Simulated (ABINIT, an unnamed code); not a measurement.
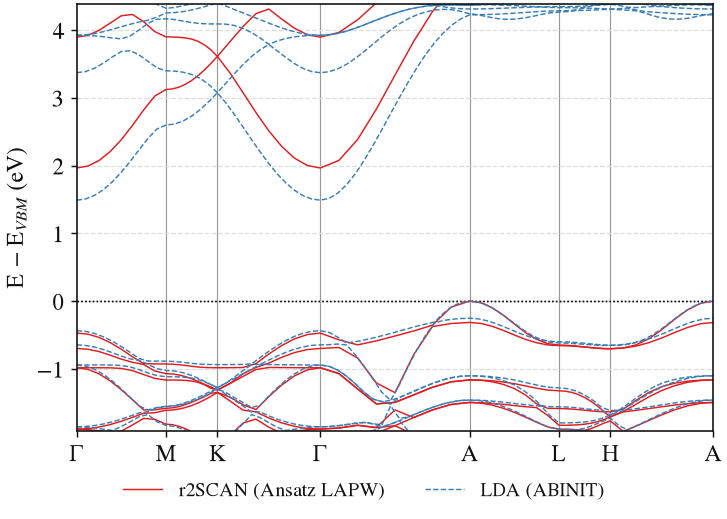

Band structures of La₂O₃, space group P321 (No. 150), 5 atoms in the cell (a = 6.370 Å, c = 3.290 Å (hexagonal axes)), by two methods on the same cell. Each is counted from its own valence-band top.

Question: What changes from one method to the other?

Answer: r2SCAN (unnamed-code LAPW) gives a gap of 1.96 eV along the path and LDA (ABINIT) gives a gap of 1.49 eV along the path.

Settings. r2SCAN (unnamed-code LAPW): all-electron LAPW, no spin polarisation, no spin-orbit coupling, 5×5×8 k mesh, Fermi-Dirac smearing of 0.05 eV (unnamed code). LDA (ABINIT): JTH PAW LDA v2.0, no spin polarisation, no spin-orbit coupling, 5×5×8 k mesh, 626 eV cutoff, Fermi-Dirac smearing of 0.05 eV (ABINIT 10.8.3 (patched build)).

The two runs differ in program as well. The cell is at −1 GPa in r2SCAN (unnamed-code LAPW) and −5 GPa in LDA (ABINIT). Spin-orbit coupling is left out, which matters for La. Semilocal functionals put the empty 4f levels of La too low. LDA, GGA and most meta-GGA functionals understate gaps. The usual form of La2O3 is the A type (P-3m1).

Wall times with 5 atoms in the input: r2SCAN band structure in the unnamed code, 28 s on 4 threads of AMD EPYC 7R43 (Zen 3). The hosts were shared with other jobs. The unnamed code was a development build.
